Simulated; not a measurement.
**Ta3N5: a changed input and its effect**

System: Ta3N5 (Cmcm, 16 atoms in the cell).
Method of run 1: DFT, HSE06, plane waves, PAW, no spin polarisation.

The structure derives from an entry of the Crystallography Open Database. The geometry comes from this level: r2SCAN. Text and figures count atoms from 1; the logs count them from 0 in places.

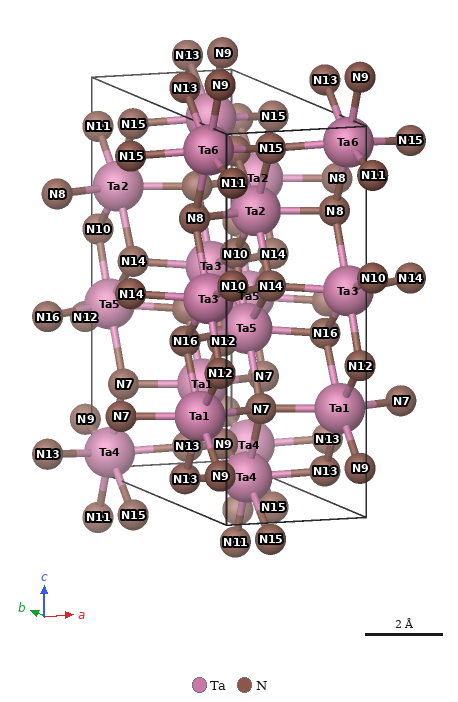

The structure (ball-and-stick view of the cell 2 times as large as that of the calculation, set on its symmetry axes, seen slightly off an axis; bonded neighbours outside the cell are drawn too; atoms are numbered from 1 in the order of the input).

## The input, run 1
```yaml
crystal:
  lattice:
    - [1.9361813754, -5.1301630497, 0.0]
    - [1.9361813754, 5.1301630497, 0.0]
    - [0.0, 0.0, 10.2972280414]
  atoms:
    - { symbol: Ta, position: [0.8032532823, 0.1967467177, 0.25] }
    - { symbol: Ta, position: [0.1967467177, 0.8032532823, 0.75] }
    - { symbol: Ta, position: [0.8666648794, 0.1333351206, 0.5599947406] }
    - { symbol: Ta, position: [0.1333351206, 0.8666648794, 0.0599947406] }
    - { symbol: Ta, position: [0.1333351206, 0.8666648794, 0.4400052594] }
    - { symbol: Ta, position: [0.8666648794, 0.1333351206, 0.9400052594] }
    - { symbol: "N", position: [0.2369586184, 0.7630413816, 0.25] }
    - { symbol: "N", position: [0.7630413816, 0.2369586184, 0.75] }
    - { symbol: "N", position: [0.9530138639, 0.0469861361, 0.1187350852] }
    - { symbol: "N", position: [0.0469861361, 0.9530138639, 0.6187350852] }
    - { symbol: "N", position: [0.0469861361, 0.9530138639, 0.8812649148] }
    - { symbol: "N", position: [0.9530138639, 0.0469861361, 0.3812649148] }
    - { symbol: "N", position: [0.6920968299, 0.3079031701, 0.0740770241] }
    - { symbol: "N", position: [0.3079031701, 0.6920968299, 0.5740770241] }
    - { symbol: "N", position: [0.3079031701, 0.6920968299, 0.9259229759] }
    - { symbol: "N", position: [0.6920968299, 0.3079031701, 0.4259229759] }
kpoints:
  mp_grid: { grid: [4, 4, 2] }
  band_path:
    path:
      - [0.0, 0.0, 0.0]
      - [-0.5, 0.5, 0.0]
      - [-0.2856098175, 0.7143901825, 0.0]
      - [0.2856098175, 0.2856098175, 0.0]
      - [0.0, 0.0, 0.5]
      - [0.2856098175, 0.2856098175, 0.5]
      - [-0.2856098175, 0.7143901825, 0.5]
      - [-0.5, 0.5, 0.5]
      - [0.0, 0.5, 0.0]
      - [0.140625, 0.140625, 0.0]
      - [-0.3, 0.3, 0.0]
    npoints: 1
hamiltonian:
  xc: hse06
scf:
  occupations: { method: fixed }
  n_extra_bands: 8
output:
  forces: true
  stress: true
  eigenvalues: true
```

Launched with:
```bash
dft run input.yaml --threads 8 --pin off --max-ram 20275MiB --backend cpu --events-out ev --progress --plain --runs-dir out
```

Hardware: 8 threads of AMD EPYC (Zen 3), 192 GiB of memory available, shared host.

## Output, shortened to warnings, some set-up lines, iterations and results (run 1)
```
Warning: output.stress: scf.convergence.dr2_threshold = 1e-7 eV (the SCF's general default) is looser than the 1.6e-9 eV advised for a printed stress (1e-10 eV for each atom of the cell: 16). What an SCF threshold leaves in a stress goes as its square root, and in the free energy as the threshold itself, and one threshold admits the most on a small cell: of the crystals measured, under no hybrid …
Warning: output.stress: scf.exx.energy_threshold = 1e-6 eV is looser than the 1.6e-7 eV advised for a stress under a hybrid functional (1e-8 eV for each atom of the cell: 16). Every SCF of the exchange loop can meet its threshold on dr2 while the loop round them stops early: no threshold on dr2 bounds what that leaves in the stress. Set scf.exx.energy_threshold to 1.6e-7 eV or tighter. The …
Basis set: ecut = 420 eV, 4005 PW (Γ), exchange–correlation on 80×80×144 points (8 copies of the dense FFT grid, shifted against one another)
Symmetry: 8 space group operations
k-points: 14 of 32
Initial density: superposition of atomic densities (neutral atoms: chi_scale 0, normalization atom), corrected by the library's trained network
[...]
SCF iter   1: F=—  HF=-63450.163085 eV  |F-HF|=—  |Δ(HF+E_count)|=         —  Δρ=1.13e-2  dr2=3.00e-1  ethr=1.77e-3  ⟨swp⟩=5.2  Hψ=4439  notcnv=0
SCF iter   2: F=—  HF=-63450.148097 eV  |F-HF|=—  |Δ(HF+E_count)|=   1.50e-2  Δρ=1.05e-2  dr2=2.35e-1  ethr=2.34e-4  ⟨swp⟩=4.1  Hψ=3002  notcnv=0  defer=1
SCF iter   3: F=—  HF=-63450.098779 eV  |F-HF|=—  |Δ(HF+E_count)|=   4.93e-2  Δρ=2.54e-3  dr2=6.68e-3  ethr=5.03e-6  ⟨swp⟩=3.1  Hψ=5260  notcnv=0
SCF iter   4: F=—  HF=-63450.100351 eV  |F-HF|=—  |Δ(HF+E_count)|=   1.57e-3  Δρ=1.68e-3  dr2=6.53e-3  ethr=5.03e-6  ⟨swp⟩=3.9  Hψ=2886  notcnv=0
SCF iter   5: F=-63450.099529 eV  HF=-63450.099422 eV  |F-HF|=1.07e-4  |Δ(HF+E_count)|=   9.29e-4  Δρ=4.25e-4  dr2=1.22e-4  ethr=5.03e-6  ⟨swp⟩=3.1  Hψ=2530  notcnv=0
[... 14 lines ...]
SCF iter   4: F=—  HF=-63453.125493 eV  |F-HF|=—  |Δ(HF+E_count)|=   2.91e-7  Δρ=6.22e-6  dr2=1.62e-7  ethr=9.06e-11  ⟨swp⟩=5.9  Hψ=3468  notcnv=0  defer=1
SCF iter   5: F=—  HF=-63453.125493 eV  |F-HF|=—  |Δ(HF+E_count)|=   2.48e-8  Δρ=3.49e-6  dr2=8.33e-8  ethr=9.06e-11  ⟨swp⟩=4.0  Hψ=2988  notcnv=0
SCF iter   6: F=—  HF=-63453.125493 eV  |F-HF|=—  |Δ(HF+E_count)|=   2.18e-8  Δρ=1.07e-6  dr2=7.87e-9  ethr=6.37e-11  ⟨swp⟩=3.0  Hψ=2422  notcnv=0
SCF iter   7: F=-63453.125493 eV  HF=-63453.125493 eV  |F-HF|=9.46e-11  |Δ(HF+E_count)|=   1.46e-9  Δρ=1.89e-7  dr2=7.12e-10  ethr=4.85e-12  ⟨swp⟩=4.0  Hψ=2797  notcnv=0
SCF 3 converged in 7 iterations: F = -63453.125493 eV  dr2 = 7.12e-10
  Residual-converged pass: ⟨swp⟩=3.0  Hψ=2235  notcnv=0  max |occ|·‖R‖ = 1.2e-6 eV (tolerance 1.3e-6 eV)  dr2=7.10e-10  dr2_onsite=5.65e-12  max |Δocc| = 0.0e0
hybrid outer 2: dexx = +3.431e-6 eV, tail = 2.92e-8 eV, Δε = 1.43e-3 eV (about 2.44e-5 eV left of the loop's levels), ΔF = 6.67e-3 eV/Å (tail 5.28e-4)
the search or the solves at the SCF's close seem to have found levels that the self-consistency loop had missed (the run counts 1). By its estimate they hold under 1e-12 electrons; where the run keeps them, the occupations were computed again with them
NSCF: frozen V_eff on 11 k-points
hybrid SCF converged: 2 outer / 16 inner (+5 warm-up), last move |dexx| = 3.43e-6 eV, tail = 2.92e-8 eV
Stability not checked: this state was not tested for a lower state beside it, because the functional holds exact exchange (a hybrid, or Hartree-Fock), whose exchange loop this test does not read (fock_operator; see scf.lower_state_search)
Free energy (F): -63453.125494 eV
Frozen-core exchange: fock
Harris-Foulkes:  -63453.125494 eV  (|F-HF|=9.46e-11)
Internal energy: -63453.125494 eV  (E = F + TS)
E sigma→0 (E₀):  -63453.125494 eV
Fermi energy:    11.255009 eV
--- Per-component energies (eV) ---
  E_band       = -1242.703108
  E_kinetic    = 3486.282479
  E_local      = -7431.195760  (includes V_loc(G=0)·N_el)
  E_nonlocal   = 545.305601
  E_hartree    = 2623.913164
  E_xc         = -1528.046704
  E_vxc        = -1579.517729  (∫ρ·V_xc dr)
  E_exx        = -351.922714  (= α·E_x^exact, valence–valence)
  E_paw        = -51680.889068  (= ΣΔE_a)
  E_vpaw       = -807.559409  (= ΣTr[D̂ρ^β])
  E_aug_tail   = 0.001819  (compensation charges beyond the density's cutoff)
  E_ewald      = -9096.234929
  E_core_change = -20.339381  (= ΣΔE_core)
  E_smearing   = -0.000000  (= −TS)
  E_closure    = 0.000000  (closes the sum)
  Σ components = -63453.125494   (vs F -63453.125494, Δ=-7.28e-12)
--- Forces (eV/Å), atoms counted from 1 ---
  atom   1  Ta    -0.00000000    -0.02131574    -0.00000000
  atom   2  Ta     0.00000000     0.02131574     0.00000000
  atom   3  Ta     0.00000000    -0.02160250    -0.07582735
  atom   4  Ta    -0.00000000     0.02160250    -0.07582735
  atom   5  Ta    -0.00000000     0.02160250     0.07582735
  atom   6  Ta     0.00000000    -0.02160250     0.07582735
  atom   7  N     -0.00000000     0.04359532    -0.00000000
  atom   8  N      0.00000000    -0.04359532     0.00000000
  atom   9  N     -0.00000000     0.00079163    -0.11066918
  atom  10  N      0.00000000    -0.00079163    -0.11066918
  atom  11  N      0.00000000    -0.00079163     0.11066918
  atom  12  N     -0.00000000     0.00079163     0.11066918
  atom  13  N     -0.00000000    -0.11987479     0.04907064
[...]
```

For run 2 the input was changed thus:
```diff
-  mp_grid: { grid: [4, 4, 2] }
+  mp_grid: { grid: [8, 8, 4] }
-  xc: hse06
+  xc: r2scan
```

How does run 2 compare with run 1?

The total energies belong to different methods, so their difference says nothing on which is more stable or more accurate. The gap on the mesh goes from 2.30 to 1.61 eV. The pressure goes from −1.48 to 0.00 GPa. The largest force goes from 0.130 to 0.006 eV/Å. The functional changes from HSE06 to r2SCAN. The SCF takes 8 iterations against 21. The default cutoff goes from 420 to 500 eV with the change. The irreducible k-points go from 14 to 63. The plane waves at Γ go from 4005 to 5125. On the same kind of shared host run 2 took about 0.13 times as long.

## Output, shortened to warnings, some set-up lines, iterations and results (run 2)
```
Basis set: ecut = 500 eV, 5125 PW (Γ), exchange–correlation on 160×160×320 points (64 copies of the dense FFT grid, shifted against one another)
Symmetry: 8 space group operations
k-points: 63 of 256
Initial density: superposition of atomic densities (neutral atoms: chi_scale 0, normalization atom), corrected by the library's trained network
[...]
SCF iter   1: F=—  HF=-63534.183198 eV  |F-HF|=—  |Δ(HF+E_count)|=         —  Δρ=1.27e-2  dr2=3.54e-1  dr2_τ=1.47e0  ethr=1.77e-3  ⟨swp⟩=5.1  Hψ=16860  notcnv=0  defer=321
SCF iter   2: F=—  HF=-63534.406743 eV  |F-HF|=—  |Δ(HF+E_count)|=   2.24e-1  Δρ=6.75e-3  dr2=4.82e-2  dr2_τ=1.28e-2  ethr=2.76e-4  ⟨swp⟩=2.4  Hψ=8099  notcnv=0  defer=371
SCF iter   3: F=—  HF=-63534.410906 eV  |F-HF|=—  |Δ(HF+E_count)|=   4.16e-3  Δρ=2.49e-3  dr2=7.75e-3  dr2_τ=9.36e-4  ethr=3.77e-5  ⟨swp⟩=2.9  Hψ=7728  notcnv=0  defer=378
SCF iter   4: F=—  HF=-63534.411891 eV  |F-HF|=—  |Δ(HF+E_count)|=   9.85e-4  Δρ=4.87e-4  dr2=4.43e-4  dr2_τ=1.04e-4  ethr=6.06e-6  ⟨swp⟩=2.0  Hψ=6285  notcnv=0  defer=378
SCF iter   5: F=—  HF=-63534.411929 eV  |F-HF|=—  |Δ(HF+E_count)|=   3.80e-5  Δρ=1.77e-4  dr2=9.87e-5  dr2_τ=7.37e-6  ethr=3.46e-7  ⟨swp⟩=2.0  Hψ=6888  notcnv=0  defer=354
SCF iter   6: F=—  HF=-63534.412001 eV  |F-HF|=—  |Δ(HF+E_count)|=   7.20e-5  Δρ=5.78e-5  dr2=1.13e-5  dr2_τ=8.11e-7  ethr=7.71e-8  ⟨swp⟩=2.0  Hψ=6258  notcnv=0  defer=252
SCF iter   7: F=—  HF=-63534.412004 eV  |F-HF|=—  |Δ(HF+E_count)|=   2.83e-6  Δρ=1.58e-5  dr2=8.23e-7  dr2_τ=7.27e-8  ethr=8.85e-9  ⟨swp⟩=2.0  Hψ=6435  notcnv=0  defer=253
SCF iter   8: F=-63534.412004 eV  HF=-63534.412004 eV  |F-HF|=6.59e-9  |Δ(HF+E_count)|=   3.43e-7  Δρ=5.11e-6  dr2=9.27e-8  dr2_τ=1.51e-8  ethr=7.81e-11  ⟨swp⟩=14.8  Hψ=23606 …
SCF 1 converged in 8 iterations: F = -63534.412004 eV  dr2 = 9.27e-8
NSCF: frozen V_eff on 11 k-points
SCF converged after 8 iterations
Free energy (F): -63534.412004 eV
Harris-Foulkes:  -63534.412004 eV  (|F-HF|=6.59e-9)
Internal energy: -63534.412004 eV  (E = F + TS)
E sigma→0 (E₀):  -63534.412004 eV
Fermi energy:    11.673484 eV
--- Per-component energies (eV) ---
  E_band       = -1115.751218
  E_kinetic    = 3505.203795
  E_local      = -7474.400122  (includes V_loc(G=0)·N_el)
  E_nonlocal   = 538.286694
  E_hartree    = 2647.452025
  E_xc         = -1824.037546
  E_vxc        = -2176.289915  (∫ρ·V_xc dr)
  E_paw        = -51825.849233  (= ΣΔE_a)
  E_vpaw       = -918.034509  (= ΣTr[D̂ρ^β])
  E_aug_tail   = 0.000640  (compensation charges beyond the density's cutoff)
  E_vtau       = 114.565868  (kinetic-family band-sum trace: ∫τ·v_τ [+ j·A + Jᵃ·Aᵃ] dr)
  E_ewald      = -9096.234929
  E_core_change = -4.833327  (= ΣΔE_core)
  E_smearing   = -0.000000  (= −TS)
  E_closure    = 0.000000  (closes the sum)
  Σ components = -63534.412004   (vs F -63534.412004, Δ=0.00e0)
--- Forces (eV/Å), atoms counted from 1 ---
  atom   1  Ta    -0.00000000    -0.00206418     0.00000000
  atom   2  Ta     0.00000000     0.00206418    -0.00000000
  atom   3  Ta     0.00000000     0.00436433    -0.00384972
  atom   4  Ta    -0.00000000    -0.00436433    -0.00384972
  atom   5  Ta    -0.00000000    -0.00436433     0.00384972
  atom   6  Ta     0.00000000     0.00436433     0.00384972
  atom   7  N     -0.00000000     0.00218466     0.00000000
  atom   8  N      0.00000000    -0.00218466    -0.00000000
  atom   9  N     -0.00000000     0.00104964     0.00552529
  atom  10  N      0.00000000    -0.00104964     0.00552529
  atom  11  N      0.00000000    -0.00104964    -0.00552529
  atom  12  N     -0.00000000     0.00104964    -0.00552529
  atom  13  N     -0.00000000     0.00092652    -0.00072738
  atom  14  N      0.00000000    -0.00092652    -0.00072738
  atom  15  N      0.00000000    -0.00092652     0.00072738
  atom  16  N     -0.00000000     0.00092652     0.00072738
  max |Σ_I F_I| component: 2.78e-17 eV/Å
--- Stress (GPa, compression-positive) ---
        0.004585      -0.000000       0.000000
       -0.000000       0.023960       0.000000
        0.000000       0.000000      -0.034345
  P = ⅓ Tr σ = -0.0019 GPa (-0.019 kbar)
```

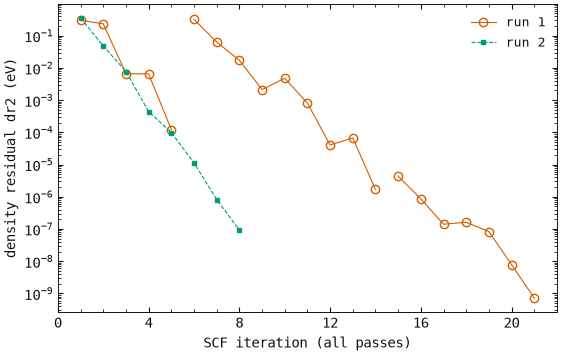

Convergence of the two runs: density residual dr2 against the SCF iteration. A break in a curve parts two SCF passes. Run 1 takes 21 iterations in all, and run 2 takes 8.

## The two runs side by side

```tsv
quantity	run 1	run 2
outcome	converged	converged
free energy per atom (eV)	−3965.8203	−3970.9008
gap on the mesh (eV)	2.30	1.61
pressure (GPa)	−1.48	0.00
largest force (eV/Å)	0.130	0.006
SCF iterations	21	8
irreducible k-points	14	63
plane waves at Γ	4005	5125
wall time (shared host)	2 min	15 s
```

For both runs: Spin–orbit coupling is left out, which matters for Ta. For run 1: Warnings: the exchange loop's threshold is looser than advised for the stress; the SCF threshold is looser than advised for the printed stress.
